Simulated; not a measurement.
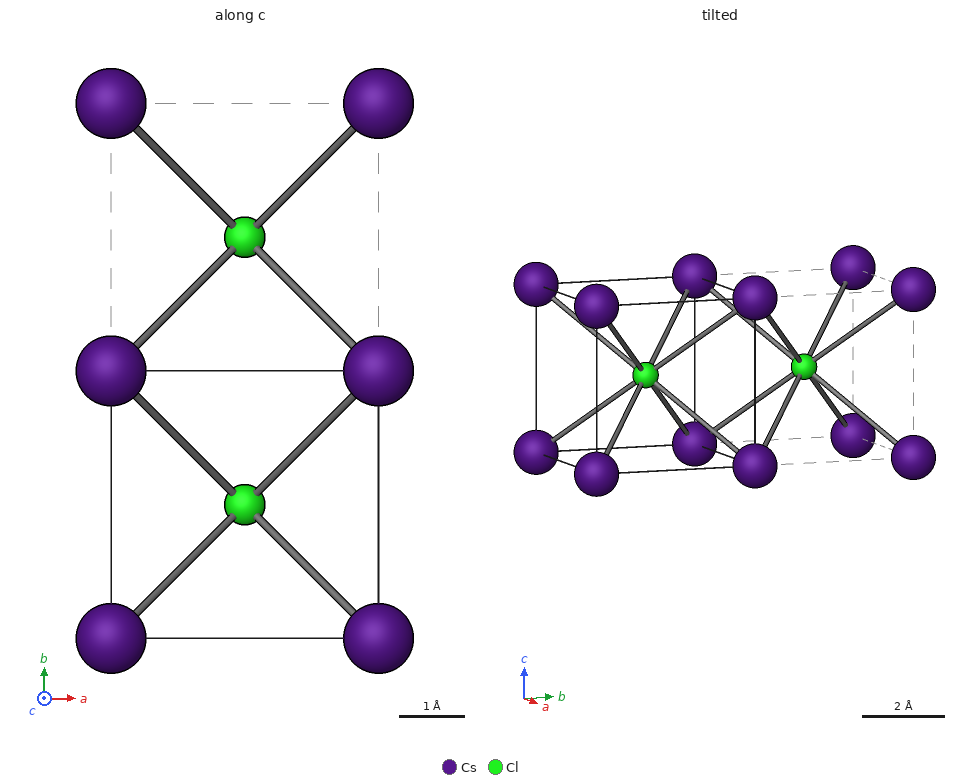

Ball-and-stick representation of a periodic structure, projected along the c axis and slightly off an axis. A 1×2×1 array of cells is drawn; the simulation cell has the solid edges.

The input:
```yaml
crystal:
  lattice:
    - [4.136832457, 0.0, 0.0]
    - [0.0, 4.136832457, 0.0]
    - [0.0, 0.0, 4.136832457]
  atoms:
    - { symbol: Cs, position: [0.0, 0.0, 0.0] }
    - { symbol: Cl, position: [0.5, 0.5, 0.5] }
kpoints:
  mp_grid: { grid: [4, 4, 4] }
hamiltonian:
  xc: pbe
scf:
  occupations: { method: fixed }
gw:
  n_empty_bands: 295
  ecut_chi: 150
  qp_bands: [v2, c2]
  qp_kpoints: band_edges
  screening: { model: contour_deformation }
```
Run as:
```sh
dft run input.yaml --threads 4 --pin off --max-ram 5529MiB --backend cpu --events-out ev --progress --plain --runs-dir out
```

Computational set-up: unnamed code, G0W0 on PBE, plane waves, PAW, E_cut = 420 eV, a 4×4×4 mesh of k-points, no spin polarisation.

Q: Metal or not?

A: An insulator with a GW gap of 7.61 eV on the k-mesh; by the Kohn–Sham levels that the GW step starts from, with a gap of 5.23 eV, direct.

Starting structure: a structure listed in the Materials Project. Earlier steps of the study may have refined or changed the cell and positions. It went into a calculation with the program.

Cost: the run behind this (2 atoms in its input) took 27 s of wall time on 4 threads of Arm Neoverse V2, with a peak memory of 0.84 GiB. The host was shared with other jobs. The program was a development build.
